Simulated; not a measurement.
In15GaO24 and related structures: several calculations on one system

Part 1: Relaxation

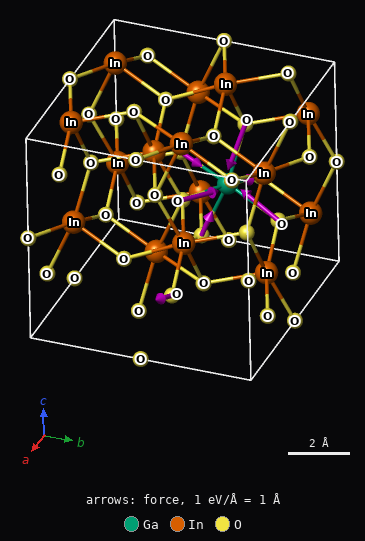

Starting geometry of a defect cell of composition In₁₅GaO₂₄ with the computed forces as purple arrows. Style: ball-and-stick. Shown: the cell of the calculation (origin shifted), from a free direction.

Theory: DFT, PBE, plane-wave PAW, default files, scalar-relativistic. Settings: plane-wave cutoff 420 eV; k-point mesh 3 × 3 × 3; occupations fermi dirac; smearing width 0.01 eV; no spin polarisation; atoms relaxed in a fixed cell; force threshold 0.03 eV/Å; at most 40 steps.

Is this structure relaxed? If not, where do the atoms go?

Answer. It isn't relaxed: the largest force vector, on O atoms, is 1.69 eV/Å. The atoms end up moving mostly along the starting forces (cosine between the two patterns 0.89). After 4 accepted moves (5 points after the start) the energy has fallen by 0.607 eV per cell of the calculation. The largest force component goes from 1.5 to 0.0096 eV/Å. 1 step only repeated the SCF at the same geometry. The largest moves, 0.15 Å, are those of O atoms. Largest moves by element: O 0.15 Å, In 0.06 Å, Ga 0.04 Å. The cell doesn't change. Among the contacts that change: Ga–O 2.116 → 1.981 Å, Ga–O 2.258 → 2.139 Å, In–O 2.258 → 2.355 Å, In–O 2.258 → 2.302 Å. Bond angles that change, for instance: In–O–In 131.3° → 126.3°, O–In–O 84.3° → 79.6°, Ga–O–In 131.3° → 135.5°.

Limits of the set-up: the periodic images lie only 8.0 Å apart, so the values are limited by the cell's size.

Part 2: Relaxation

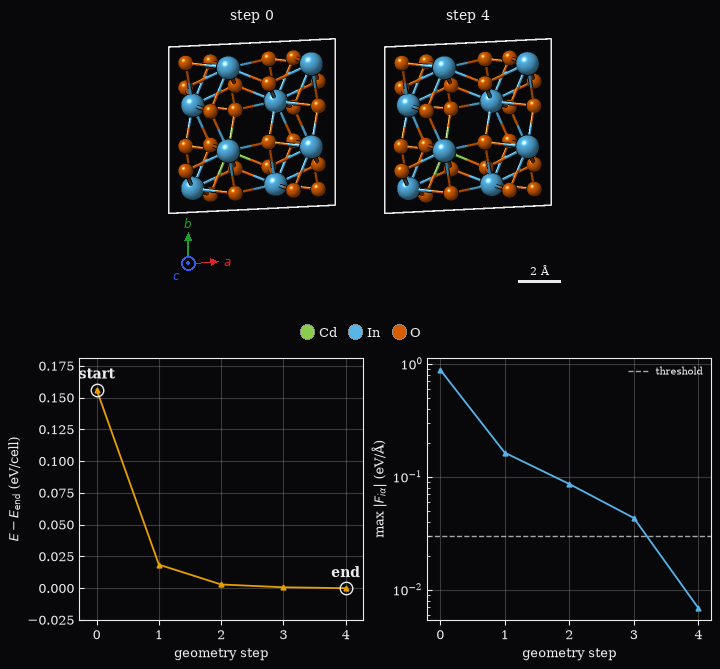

First and last geometry of a relaxation of a defect cell of composition CdIn$_{15}$O$_{24}$, with the history of the run. Style: ball-and-stick. Shown: the cell of the calculation, along the c axis.

The calculation used DFT, PBE, plane-wave PAW, default files, scalar-relativistic.

Input
```yaml
crystal:
  lattice:
    - [-5.487, -3.167920927, 4.8366666667]
    - [5.487, -3.167920927, 4.8366666667]
    - [0.0, 6.335841854, 4.8366666667]
  atoms:
    - { symbol: Cd, position: [0.35731, 0.35731, 0.35731], spin: 1.0 }
    - { symbol: In, position: [0.85731, 0.85731, 0.35731] }
    - { symbol: In, position: [0.85731, 0.35731, 0.85731] }
    - { symbol: In, position: [0.35731, 0.85731, 0.85731] }
    - { symbol: In, position: [0.14269, 0.14269, 0.14269] }
    - { symbol: In, position: [0.64269, 0.64269, 0.14269] }
    - { symbol: In, position: [0.64269, 0.14269, 0.64269] }
    - { symbol: In, position: [0.14269, 0.64269, 0.64269] }
    - { symbol: In, position: [0.64269, 0.64269, 0.64269] }
    - { symbol: In, position: [0.14269, 0.14269, 0.64269] }
    - { symbol: In, position: [0.14269, 0.64269, 0.14269] }
    - { symbol: In, position: [0.64269, 0.14269, 0.14269] }
    - { symbol: In, position: [0.85731, 0.85731, 0.85731] }
    - { symbol: In, position: [0.35731, 0.35731, 0.85731] }
    - { symbol: In, position: [0.35731, 0.85731, 0.35731] }
    - { symbol: In, position: [0.85731, 0.35731, 0.35731] }
    - { symbol: O, position: [0.601, 0.399, 0.75] }
    - { symbol: O, position: [0.101, 0.899, 0.75] }
    - { symbol: O, position: [0.101, 0.399, 0.25] }
    - { symbol: O, position: [0.601, 0.899, 0.25] }
    - { symbol: O, position: [0.75, 0.601, 0.399] }
    - { symbol: O, position: [0.25, 0.101, 0.399] }
    - { symbol: O, position: [0.25, 0.601, 0.899] }
    - { symbol: O, position: [0.75, 0.101, 0.899] }
    - { symbol: O, position: [0.399, 0.75, 0.601] }
    - { symbol: O, position: [0.899, 0.25, 0.601] }
    - { symbol: O, position: [0.899, 0.75, 0.101] }
    - { symbol: O, position: [0.399, 0.25, 0.101] }
    - { symbol: O, position: [0.399, 0.601, 0.25] }
    - { symbol: O, position: [0.899, 0.101, 0.25] }
    - { symbol: O, position: [0.899, 0.601, 0.75] }
    - { symbol: O, position: [0.399, 0.101, 0.75] }
    - { symbol: O, position: [0.25, 0.399, 0.601] }
    - { symbol: O, position: [0.75, 0.899, 0.601] }
    - { symbol: O, position: [0.75, 0.399, 0.101] }
    - { symbol: O, position: [0.25, 0.899, 0.101] }
    - { symbol: O, position: [0.601, 0.25, 0.399] }
    - { symbol: O, position: [0.101, 0.75, 0.399] }
    - { symbol: O, position: [0.101, 0.25, 0.899] }
    - { symbol: O, position: [0.601, 0.75, 0.899] }
magnetization:
  spin_polarized: true
kpoints:
  mp_grid: { grid: [3, 3, 3] }
scf:
  occupations: { method: fermi_dirac, width: 0.01 }
hamiltonian:
  xc: pbe
  pseudopotentials: { kind: paw }
output:
  forces: true
  stress: true
  populations: true
  efg:
    quadrupole_moments_barn: { In: 0.772, O: -0.02558 }
    contact_densities: true
  write_density: true
  write_potential: true
  elf: true
  volumetric_format: npy
relax:
  f_tol: 0.03
  max_steps: 40
```

Launched with:
```bash
dft run input.yaml --threads 4 --pin off --max-ram 8192MiB --backend cpu --events-out ev --progress --plain --runs-dir out
```

Read the history and describe the run.

Answer. It converged. The largest moves, 0.079 Å, are those of O29, O33 and O37. O29 goes roughly along [0 3 −2]. By element the largest moves are O 0.079 Å, Cd 0.043 Å, In 0.021 Å. The cell stays as it was. Among the contacts that change: Cd1–O19 2.258 → 2.327 Å, Cd1–O29 2.116 → 2.174 Å, In14–O33 2.258 → 2.211 Å, In10–O33 2.258 → 2.229 Å. Among the angles between lasting bonds that change: O28–In12–O37 84.3° → 87.3°, O19–Cd1–O37 160.0° → 157.1°, In8–O33–In10 131.3° → 134.1°. Over 4 geometry steps the energy falls by 0.156 eV per cell of the calculation. The largest force component goes from 0.88 to 0.0069 eV/Å. The run took 7 min on 4 threads of Arm Neoverse V1, with other jobs on the host, peak memory 3.2 GiB.

Limits of the set-up: the periodic images lie only 8.0 Å apart, so the values are limited by the cell's size.

Part 3: Defect

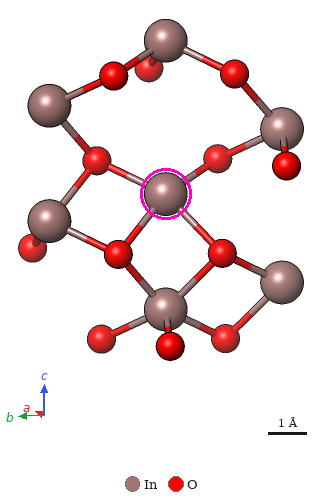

Perfect In2O3. Style: ball-and-stick. Shown: the atoms within 4.6 Å of one point, in a slice 3.4 Å thick across the line of sight, from a free direction.

These are results of an electronic-structure code, DFT, PBE, plane-wave PAW, default files, scalar-relativistic, not measurements. Set-up: plane-wave cutoff 420 eV; k-point mesh 3 × 3 × 3; occupations fermi dirac; smearing width 0.01 eV; no spin polarisation. The axes drawn are those of the host's conventional cell.

An indium atom is replaced by yttrium at the ringed place, in charge state 0. The supercell has 40 sites, and the atoms are relaxed at the host's cell.

Question: How do the neighbours respond?

Answer: In the host the In atom has 6 O at 2.12 to 2.26 Å; the Y atom ends with 6 O at 2.17 to 2.31 Å. Of the host's atoms, an oxygen atom moves furthest from its site, by 0.07 Å. The Y atom itself moves about 0.05 Å from where it was put, the exact value depending on how a shift of the host is counted. Relaxing the atoms from the host's sites lowers the energy by 0.18 eV.

The relaxed defect, seen from the same direction:

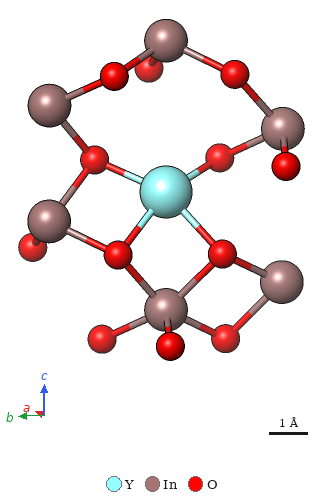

Limits of the set-up: the periodic images lie only 8.0 Å apart, so the values are limited by the cell's size.

Part 4: Defect

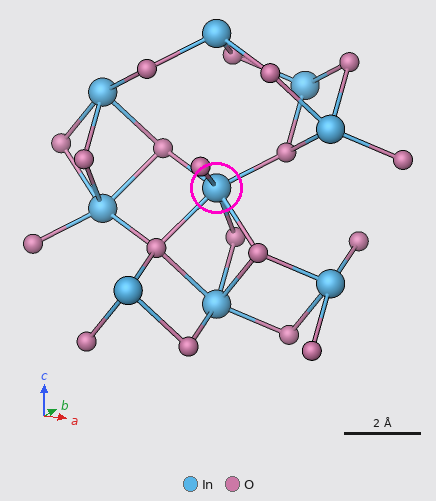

Perfect In2O3. Style: ball-and-stick. Shown: the atoms within 5.4 Å of one point, in a slice 4.2 Å thick across the line of sight, slightly off an axis.

Level of theory: DFT, PBE, plane-wave PAW, default files, scalar-relativistic. Settings: plane-wave cutoff 420 eV; k-point mesh 3 × 3 × 3; occupations fermi dirac; smearing width 0.01 eV; no spin polarisation. A uniform background neutralises the charged cell. The axes drawn are those of the host's conventional cell.

An indium atom is replaced by barium at the ringed place, in charge state −1. The supercell has 40 sites, and the atoms are relaxed at the host's cell.

### How do the neighbours respond?

In the host the In atom has 6 O at 2.12 to 2.26 Å; the Ba atom ends with 6 O at 2.38 to 2.70 Å. Of the host's atoms, an oxygen atom moves furthest from its site, by 0.42 Å. The Ba atom itself moves about 0.52 Å from where it was put, the exact value depending on how a shift of the host is counted. Relaxing the atoms from the host's sites lowers the energy by 4.46 eV.

The relaxed defect, seen from the same direction:

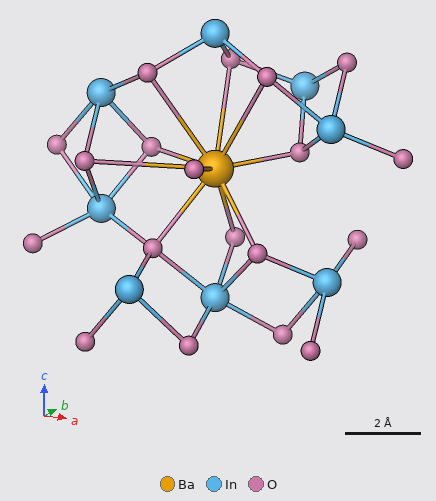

Limits of the set-up: the periodic images lie only 8.0 Å apart, so the values are limited by the cell's size; the cell is charged, on a uniform background, and energies carry no finite-size correction.
